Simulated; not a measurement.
# Run report: CdTe, single-point calculation

- system: CdTe (Cc, 8 atoms in the cell)
- method: DFT PBE, scalar-relativistic, plane waves, PAW, PAW set soft_1, no spin polarisation

The structure derives from a Materials Project entry. Figures and captions count atoms from 1; the log counts them from 0 in places.

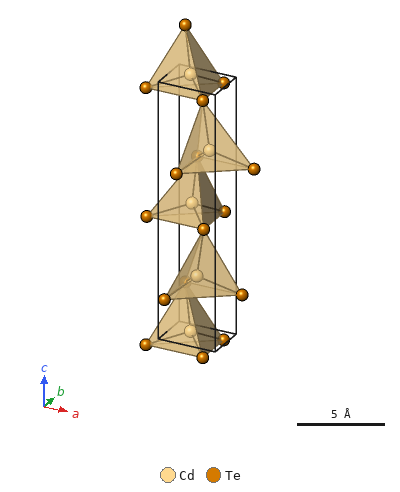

Fig. 1: The structure (polyhedral view of the cell of the calculation, seen slightly off an axis; polyhedra are completed across the faces of the cell).

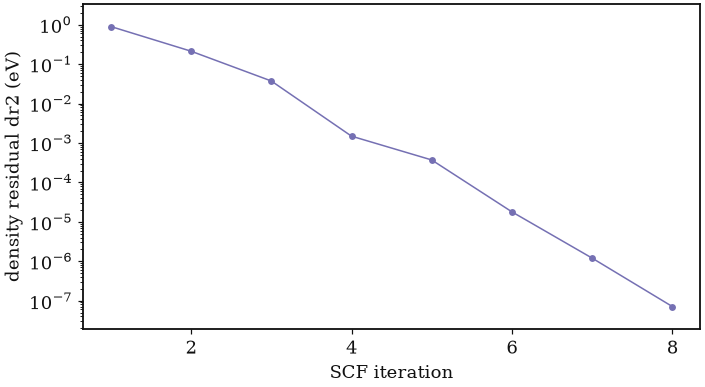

Fig. 2: Convergence of the self-consistent field: density residual dr2 against the SCF iteration. The residual falls at every step.

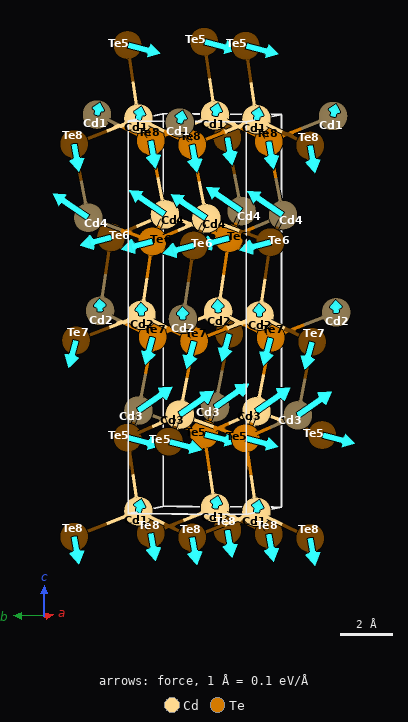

Fig. 3: Forces on the atoms as teal arrows (ball-and-stick view of the cell 2 times as large as that of the calculation, set on its symmetry axes, seen at an oblique angle; neighbours outside the cell are drawn fainter; atoms are numbered from 1 in the order of the input). The largest act on Cd3, Cd4 (0.18 eV/Å); Te5, Te6 (0.14 eV/Å); Te7, Te8 (0.12 eV/Å); Cd1, Cd2 (0.06 eV/Å). The geometry is not a stationary point of this energy.

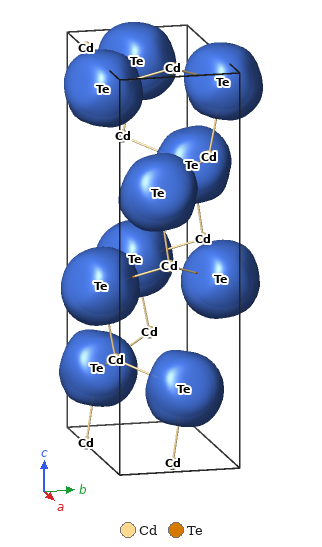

Fig. 4: Isosurface of the electron localisation function at 0.6 (blue), seen slightly off an axis. Only the valence region is drawn (cores and ρ < 0.01 e/Å³ removed). Sticks mark near contacts. The outline is the cell set on symmetry axes. Profiles from the grid: Cd–Te (2.84 Å): the ELF is about 0.50 at the midpoint. Cd–Te (2.89 Å): the ELF peaks at about 0.70 in the valence shell of Te, 1.2 Å from its nucleus, and drops to about 0.15 between the two atoms. The fields are those of the smooth PAW valence density.

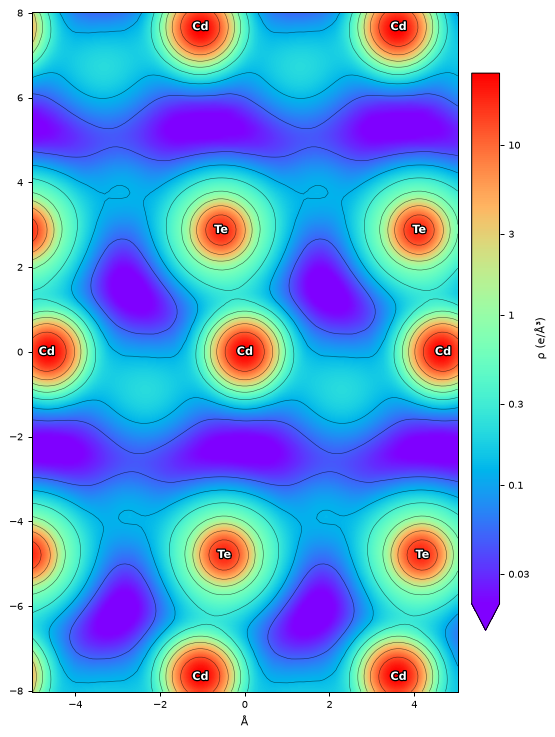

Fig. 5: Valence electron density on the (100) plane of the conventional cell. The section cuts through Cd and Te sites. Cd–Te (2.93 Å): ρ at the midpoint is about 0.29 e/Å³. Away from the nuclei the density in this plane falls to 0.01 e/Å³ at its lowest.

The input and output of the run follow.

Input file:
```yaml
crystal:
  lattice:
    - [4.6759061936, 0.0, 0.0]
    - [-2.3379530968, 4.0494535494, 0.0]
    - [0.0, 0.0, 15.3370748241]
  atoms:
    - { symbol: Cd, position: [0.320177288, 0.6666666667, 0.0001225238] }
    - { symbol: Cd, position: [0.3464893787, 0.6666666667, 0.5001225238] }
    - { symbol: Cd, position: [0.5543889651, 0.3333333333, 0.2501225238] }
    - { symbol: Cd, position: [0.7789443682, 0.3333333333, 0.7501225238] }
    - { symbol: Te, position: [0.228063887, 0.6666666667, 0.1873774762] }
    - { symbol: Te, position: [0.4386027797, 0.6666666667, 0.6873774762] }
    - { symbol: Te, position: [0.6747138579, 0.3333333333, 0.4373774762] }
    - { symbol: Te, position: [0.6586194754, 0.3333333333, 0.9373774762] }
basis:
  ecutwfc: 420
kpoints:
  mp_grid: { grid: [9, 9, 2] }
hamiltonian:
  xc: pbe
  pseudopotentials: { kind: paw, paw: { folder: soft_1 } }
scf:
  occupations: { method: gaussian, width: 0.05 }
output:
  forces: true
  stress: true
  eigenvalues: true
  write_density: true
  write_potential: true
  elf: true
  volumetric_format: npy
```

Launched with:
```bash
dft run input.yaml --threads 4 --pin off --max-ram 8192MiB --backend cpu --events-out ev --progress --plain --runs-dir out
```

Log:
```
Engine: dft, aarch64-unknown-linux-gnu
Pseudopotentials: kind: paw
Pseudopotential: Cd, paw, valence charge 20, recommended cutoff 420 eV (normal), [file]
Pseudopotential: Te, paw, valence charge 16, recommended cutoff 420 eV (normal), [file]
Functional definition: PBE
  parameter kappa = 0.804
  parameter beta = 0.06672455060314922
  exchange = pbe_x(kappa = kappa, mu = beta*pi^2/3)
  correlation = pbe_c(beta = beta)
Crystal: 8 atoms, lattice volume = 290.405 Å³
Basis set: ecut = 420 eV, 5649 PW (Γ), exchange–correlation on 64×64×216 points (8 copies of the dense FFT grid, shifted against one another)
Bands: 87, of which v1, the nominal top of the filled ones, is band 72 counted from 1 (71 counted from 0)
Symmetry: 2 space group operations
Space group: Cc (ITA 9), of the structure as read, at distance tolerance 6.6e-5 Å
k-points: 50 of 162 (time reversal used)
Non-local potential: Cd, projectors of the file, l = 0: 3, l = 1: 2, l = 2: 2, l = 3: 1
Non-local potential: Te, projectors of the file, l = 0: 2, l = 1: 2, l = 2: 2, l = 3: 1
PAW form: soft (Blöchl's): semilocal exchange-correlation on the pseudo side does not see the compensation charge
PAW one-centre angular grid: Cd, 590 points (default); XC on 64 Gauss nodes
PAW one-centre angular grid: Te, 590 points (default); XC on 64 Gauss nodes
Initial density: superposition of atomic densities (chi_scale 0.1, normalization cell, long waves kept (reshape's long-wave potential 0.00 eV rms))
Initial wavefunctions: pseudopotential atomic-orbital guess
Functional: x = pbe(κ = 0.804, μ = 0.2195149727645171), c = pbe(β = 0.06672455060314922)
SCF iter   1: F=—  HF=-60941.984968 eV  |F-HF|=—  |Δ(HF+E_count)|=         —  Δρ=2.10e-2  dr2=9.00e-1  ethr=3.10e-3  ⟨swp⟩=7.0  Hψ=16986  notcnv=0  defer=94
preconditioner: auto → Resta (q_TF=auto, 2.427 Å⁻¹)  ε∞=3.8  [insulator: Δε(μ)=0.472 eV  Ē_g=11.149 eV  σ=0.050 eV  W_gap=1.00  n_scr=64 (ndim 8)  ℏωp=18.5 eV  f_vac=0.172  D(μ)=0.00/eV (n_scr^D=0)  ε∞_Penn≈3.8]
SCF iter   2: F=—  HF=-60941.830870 eV  |F-HF|=—  |Δ(HF+E_count)|=   1.54e-1  Δρ=9.78e-3  dr2=2.13e-1  ethr=6.25e-4  ⟨swp⟩=2.3  Hψ=6903  notcnv=0  defer=530
SCF iter   3: F=—  HF=-60941.853274 eV  |F-HF|=—  |Δ(HF+E_count)|=   2.24e-2  Δρ=3.84e-3  dr2=3.74e-2  ethr=1.48e-4  ⟨swp⟩=3.0  Hψ=6840  notcnv=0  defer=530
SCF iter   4: F=—  HF=-60941.857498 eV  |F-HF|=—  |Δ(HF+E_count)|=   4.22e-3  Δρ=6.16e-4  dr2=1.49e-3  ethr=2.60e-5  ⟨swp⟩=2.7  Hψ=6896  notcnv=0  defer=530
SCF iter   5: F=—  HF=-60941.858833 eV  |F-HF|=—  |Δ(HF+E_count)|=   1.34e-3  Δρ=2.71e-4  dr2=3.71e-4  ethr=1.03e-6  ⟨swp⟩=2.0  Hψ=6620  notcnv=0  defer=530
SCF iter   6: F=—  HF=-60941.859528 eV  |F-HF|=—  |Δ(HF+E_count)|=   6.95e-4  Δρ=6.21e-5  dr2=1.79e-5  ethr=2.58e-7  ⟨swp⟩=2.0  Hψ=5620  notcnv=0  defer=530
SCF iter   7: F=—  HF=-60941.859821 eV  |F-HF|=—  |Δ(HF+E_count)|=   2.93e-4  Δρ=1.79e-5  dr2=1.20e-6  ethr=1.24e-8  ⟨swp⟩=2.0  Hψ=5628  notcnv=0  defer=530
SCF iter   8: F=-60941.859827 eV  HF=-60941.859826 eV  |F-HF|=2.31e-7  |Δ(HF+E_count)|=   5.01e-6  Δρ=4.05e-6  dr2=7.09e-8  ethr=6.94e-11  ⟨swp⟩=16.5  Hψ=37583  notcnv=0
SCF 1 converged in 8 iterations: F = -60941.859827 eV  dr2 = 7.09e-8
  greatest PAW one-centre occupation: 1.000 electrons in one spin orbital (limit 2), on the Cd atom at site 1 (counted from 0), in its partial waves of l = 0
SCF converged after 8 iterations
Free energy (F): -60941.859827 eV
Harris-Foulkes:  -60941.859826 eV  (|F-HF|=2.31e-7)
Internal energy: -60941.859827 eV  (E = F + TS)
E sigma→0 (E₀):  -60941.859827 eV
Fermi energy:    6.900738 eV
--- Per-component energies (eV) ---
  E_band       = -3263.402945
  E_kinetic    = 2447.122754
  E_local      = -23770.545870  (includes V_loc(G=0)·N_el)
  E_nonlocal   = 745.423773
  E_hartree    = 11162.683657
  E_xc         = -1112.531603
  E_vxc        = -1187.344734  (∫ρ·V_xc dr)
  E_paw        = -35087.661855  (= ΣΔE_a)
  E_vpaw       = -3823.426539  (= ΣTr[D̂ρ^β])
  E_aug_tail   = 0.001748  (compensation charges beyond the density's cutoff)
  E_ewald      = -15326.352431
  E_smearing   = -0.000000  (= −TS)
  E_closure    = -0.000000  (closes the sum)
  Σ components = -60941.859827   (vs F -60941.859827, Δ=0.00e0)
--- Forces (eV/Å), atoms counted from 1 ---
  atom   1  Cd     0.00788701     0.02970936     0.05109456
  atom   2  Cd    -0.00788701     0.02970936     0.05109456
  atom   3  Cd     0.14473748    -0.01769470     0.09894267
  atom   4  Cd    -0.14473748    -0.01769470     0.09894267
  atom   5  Te     0.13414620     0.02105564    -0.03531431
  atom   6  Te    -0.13414620     0.02105564    -0.03531431
  atom   7  Te    -0.02652564    -0.03307072    -0.11471592
  atom   8  Te     0.02652564    -0.03307072    -0.11471592
  max |Σ_I F_I| component: 1.40e-5 eV/Å
--- Stress (GPa, compression-positive) ---
       -0.221559       0.000000      -0.000000
        0.000000      -0.042513       0.021367
       -0.000000       0.021367      -0.470007
  P = ⅓ Tr σ = -0.2447 GPa (-2.447 kbar)
--- Band table (eV; the first three rows and the last of 50) ---
  k-point 0: bands = ["-95.4250", "-95.4250", "-95.4063", "-95.4063", "-56.4908", "-56.4908", "-56.4810", "-56.4810", "-56.4725", "-56.4725", "-56.4711", "-56.4711", "-56.4622", "-56.4622", "-56.4549", "-56.4549", "-29.3210", "-29.3210", "-29.3149", "-29.3149", "-29.3136", "-29.3136", "-29.3022", "-29.3022", "-29.2976", "-29.2976", "-29.2950", "-29.2950", "-29.2897", "-29.2897", "-29.2801", "-29.2801", "-29.2685", "-29.2685", "-29.2645", "-29.2645", "-4.2409", "-4.0755", "-4.0407", "-3.8791", "-1.5172", "-1.5081", "-1.5001", "-1.4874", "-1.4775", "-1.4764", "-1.4687", "-1.4665", "-1.4595", "-1.3413", "-1.3343", "-1.3108", "-1.3053", "-1.3039", "-1.2864", "-1.2850", "-1.2840", "-1.2742", "-1.2639", "-1.0096", "2.5731", "4.0116", "4.0520", "5.9198", "5.9437", "6.1412", "6.1754", "6.2029", "6.2424", "6.5299", "6.5760", "6.6235", "7.1780", "8.2196", "8.4737", "8.4934", "11.0107", "11.1127", "11.3111", "11.5170", "11.5669", "11.5734", "11.6664", "11.7804", "11.9791", "12.2528", "12.3790"]
  k-point 1: bands = ["-95.4250", "-95.4250", "-95.4063", "-95.4063", "-56.4908", "-56.4908", "-56.4810", "-56.4810", "-56.4725", "-56.4725", "-56.4711", "-56.4711", "-56.4623", "-56.4623", "-56.4549", "-56.4549", "-29.3210", "-29.3210", "-29.3149", "-29.3149", "-29.3136", "-29.3136", "-29.3022", "-29.3022", "-29.2976", "-29.2976", "-29.2950", "-29.2950", "-29.2897", "-29.2897", "-29.2801", "-29.2801", "-29.2685", "-29.2685", "-29.2645", "-29.2645", "-4.1879", "-4.1879", "-3.9301", "-3.9301", "-1.5099", "-1.5099", "-1.4918", "-1.4918", "-1.4807", "-1.4807", "-1.4673", "-1.4673", "-1.4354", "-1.4354", "-1.3109", "-1.3109", "-1.3037", "-1.3037", "-1.2855", "-1.2855", "-1.2741", "-1.2741", "-1.1238", "-1.1238", "2.9924", "2.9924", "5.3467", "5.3467", "6.0016", "6.0016", "6.0462", "6.0462", "6.3895", "6.3895", "6.4993", "6.4993", "8.1039", "8.1039", "8.3199", "8.3199", "11.0751", "11.0751", "11.2082", "11.2082", "11.4703", "11.4703", "11.8899", "11.8899", "12.1070", "12.1070", "13.0737"]
  k-point 2: bands = ["-95.4250", "-95.4250", "-95.4063", "-95.4063", "-56.4908", "-56.4908", "-56.4810", "-56.4810", "-56.4725", "-56.4725", "-56.4711", "-56.4711", "-56.4623", "-56.4623", "-56.4549", "-56.4549", "-29.3210", "-29.3210", "-29.3149", "-29.3149", "-29.3136", "-29.3136", "-29.3021", "-29.3021", "-29.2976", "-29.2976", "-29.2950", "-29.2950", "-29.2897", "-29.2897", "-29.2801", "-29.2801", "-29.2685", "-29.2685", "-29.2645", "-29.2645", "-4.2050", "-4.0488", "-4.0139", "-3.8631", "-1.5067", "-1.4990", "-1.4825", "-1.4776", "-1.4704", "-1.4665", "-1.4567", "-1.4529", "-1.4465", "-1.3404", "-1.3299", "-1.3132", "-1.3051", "-1.3039", "-1.2886", "-1.2852", "-1.2786", "-1.2638", "-1.2475", "-0.9882", "2.6263", "3.9451", "3.9845", "5.3629", "5.6559", "5.7643", "5.8086", "5.8570", "6.0251", "6.1254", "6.4329", "6.5575", "7.9220", "8.7530", "8.9212", "8.9505", "10.8853", "10.9111", "11.0496", "11.4235", "11.4758", "11.7677", "11.9507", "11.9516", "12.1536", "12.1870", "12.5903"]
  k-point 49: bands = ["-95.4250", "-95.4250", "-95.4063", "-95.4063", "-56.4908", "-56.4908", "-56.4810", "-56.4810", "-56.4725", "-56.4725", "-56.4711", "-56.4711", "-56.4623", "-56.4623", "-56.4549", "-56.4549", "-29.3210", "-29.3210", "-29.3149", "-29.3149", "-29.3134", "-29.3134", "-29.3021", "-29.3021", "-29.2976", "-29.2976", "-29.2950", "-29.2950", "-29.2896", "-29.2896", "-29.2798", "-29.2798", "-29.2685", "-29.2685", "-29.2645", "-29.2645", "-3.9137", "-3.9137", "-3.8033", "-3.8033", "-1.4551", "-1.4551", "-1.4341", "-1.4341", "-1.4031", "-1.4031", "-1.3928", "-1.3928", "-1.3283", "-1.3283", "-1.3173", "-1.3173", "-1.2958", "-1.2958", "-1.2785", "-1.2785", "-1.1044", "-1.1044", "-0.8817", "-0.8817", "2.7190", "2.7190", "3.2761", "3.2761", "4.5890", "4.5890", "4.6680", "4.6680", "5.3248", "5.3248", "5.8027", "5.8027", "9.1800", "9.1800", "10.1152", "10.1152", "10.9426", "10.9426", "11.3397", "11.3397", "11.8734", "11.8734", "12.2049", "12.2049", "12.8994", "12.8994", "13.7538"]
```

Results in brief:

| quantity | value |
| --- | --- |
| outcome | converged |
| space group (tolerance 0.01 Å) | Cc (9) |
| electrons treated | 144 |
| free energy | −60941.8598 eV |
| Fermi energy | 6.901 eV |
| gap on the k-point mesh | 0.55 eV |
| pressure | −0.24 GPa |
| largest force (length of the vector) | 0.176 eV/Å |
| hardware | 4 threads of Arm Neoverse V2, 24 GiB of memory available, shared host |
| wall time | 35 s (CPU time 2.3 min) |
| peak memory | 1.3 GiB |
